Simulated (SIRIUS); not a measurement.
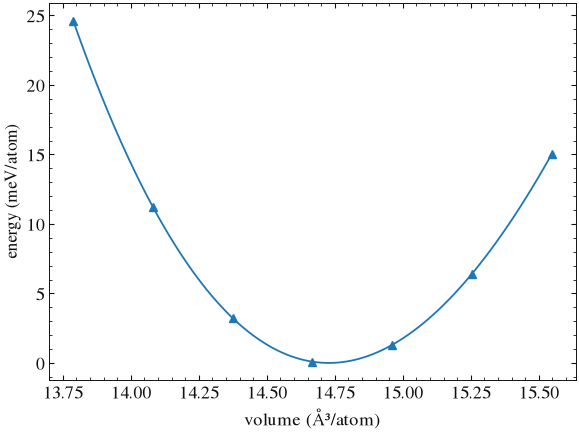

The figure shows the energy against volume for Si, space group P6/mmm (No. 191).

Cell as given: a = 2.621 Å, b = 2.621 Å, c = 2.466 Å, α = 90.00°, β = 90.00°, γ = 120.00°; 1 atom.

Calculation (SIRIUS 7.10.0): plane-wave DFT, no spin polarisation; energies at scaled volumes of the given cell, shape and fractions fixed, counted from the fit's minimum, third-order Birch-Murnaghan fit. Level: PBEsol.

k mesh 12×12×11; occupations Fermi–Dirac; smearing width 0.05 eV; potentials dojo sr pbesol 0.4.1 standard; wave cutoff 489.8 eV; density cutoff 1959 eV.

Tabulate the plotted points.

| volume (Å³/atom) | energy (meV/atom) |
| --- | --- |
| 13.79 | 24.63 |
| 14.08 | 11.23 |
| 14.37 | 3.22 |
| 14.67 | 0.09 |
| 14.96 | 1.30 |
| 15.25 | 6.42 |
| 15.55 | 15.02 |

Keep in mind: the atomic fractions, and in a volume scan the shape, are frozen while scaling, which makes layered, chain and framework solids too stiff.

Cost: a run of the PBEsol equation of state behind this took 52 s of wall time on one thread of Arm Neoverse V1. The host was shared with other jobs, which can slow a run.
